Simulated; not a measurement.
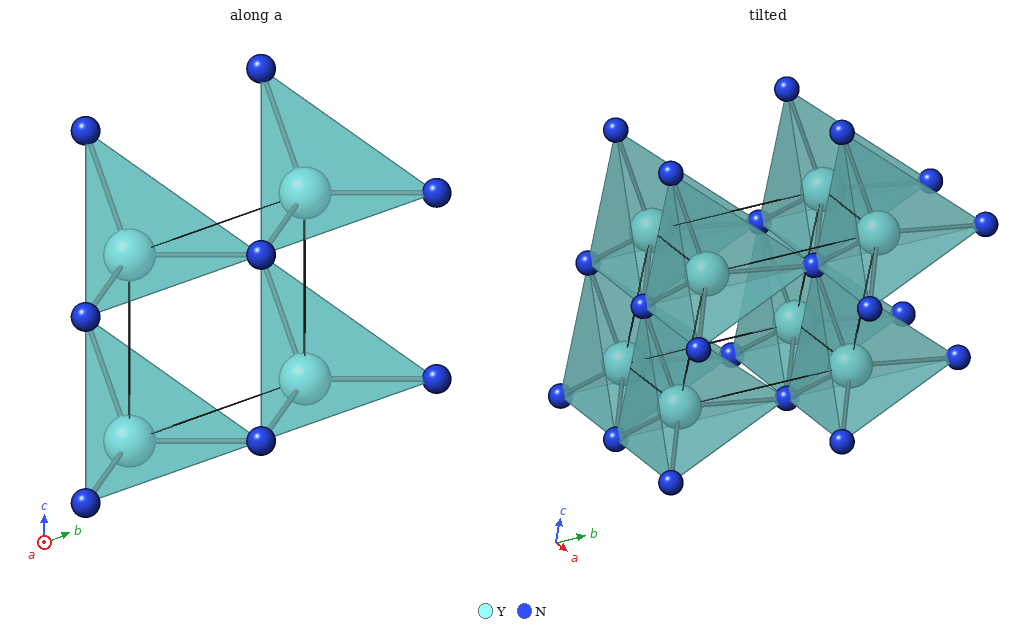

Structure drawing (polyhedral), viewed along the a axis and slightly off an axis. Lines trace the edges of the simulation cell. Some atoms of the next cells are drawn as well.

Full input:
```yaml
crystal:
  lattice:
    - [0.0, 2.6548513019, 2.6548513019]
    - [2.6548513019, 0.0, 2.6548513019]
    - [2.6548513019, 2.6548513019, 0.0]
  atoms:
    - { symbol: "Y", position: [0.0, 0.0, 0.0] }
    - { symbol: "N", position: [0.75, 0.75, 0.75] }
basis:
  ecutwfc: 420
kpoints:
  mp_grid: { grid: [10, 10, 10] }
hamiltonian:
  xc: pbe
scf:
  occupations: { method: gaussian, width: 0.02 }
output:
  forces: true
  stress: true
  eigenvalues: true
  write_density: true
  write_potential: true
  elf: true
  volumetric_format: npy
```
Run as:
```sh
dft run input.yaml --threads 1 --pin off --max-ram 2560MiB --backend cpu --events-out ev --progress --plain --runs-dir out
```

Electronic-structure method: DFT PBE, scalar-relativistic, plane waves, PAW. Parameters: plane waves up to 420 eV, a 10×10×10 sampling of the Brillouin zone, Gaussian smearing of 0.02 eV, no spin polarisation.

### What does the calculation say: metal or gapped?

A semiconductor at this level, with a gap of 2.02 eV on the k-mesh (the true edges may lie between mesh points, so the gap can be somewhat smaller).

### Which way would the volume go on relaxing?

The computed pressure is -1.9 GPa (stretched: it would shrink).

The structure comes from a structure listed in the Materials Project. The cell was then strained or its atoms displaced on purpose. A calculation with the program used it as input.

Run time: the PBE single point behind this (2 atoms in its input) took 6.1 s of wall time on one thread (processor not recorded). The program was a development build.
